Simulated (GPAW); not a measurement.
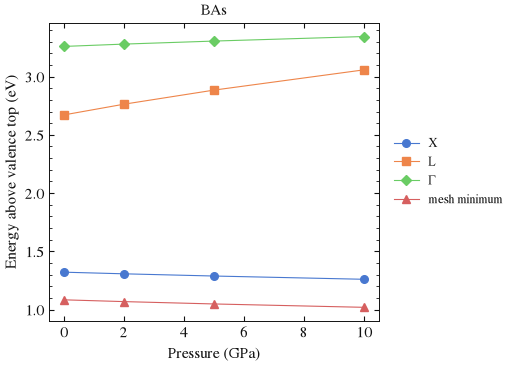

Lowest conduction level at each named k point, counted from the valence-band top at Γ, and the lowest one over the whole k mesh (the mesh minimum, which lies off these points).

System: zincblende BAs, space group F-43m, 2 atoms in the primitive cell. Cell and atoms are relaxed at each pressure; at 0 GPa, cubic a = 4.776 Å. Computed with GPAW 26.7.0: PBEsol, PAW data sets generated in the run's folder for this functional, no spin polarisation, no spin-orbit coupling, 10×10×10 k mesh, 800 eV cutoff, Fermi-Dirac smearing of 0.05 eV.

> How does each level move from 0 GPa to 10 GPa?

X falls by 0.06 eV, L rises by 0.39 eV, Γ rises by 0.08 eV and the mesh minimum falls by 0.06 eV.

> What are the pressure coefficients?

Straight lines through the points have slopes of −6 at X, +38 at L, +8 at Γ and −6 at the mesh minimum (meV per GPa).

The values:
| pressure | X (eV) | L (eV) | Γ (eV) | mesh minimum (eV) | volume (Å³/atom) |
| --- | --- | --- | --- | --- | --- |
| 0 GPa | 1.32 | 2.67 | 3.26 | 1.08 | 13.62 |
| 2 GPa | 1.31 | 2.76 | 3.28 | 1.07 | 13.41 |
| 5 GPa | 1.29 | 2.88 | 3.31 | 1.05 | 13.15 |
| 10 GPa | 1.26 | 3.06 | 3.34 | 1.02 | 12.78 |

Later steps reuse the first step's grids. Spin-orbit coupling is left out, which matters for As. LDA, GGA and most meta-GGA functionals understate gaps.

Time and hardware: 4 timed runs behind this (PBEsol cell relaxation; inputs of 2 atoms) took 47 s to 1.9 min of wall time each, on one thread of Intel Xeon at 2.5 GHz (Skylake/Cascade Lake). The hosts were shared with other jobs.
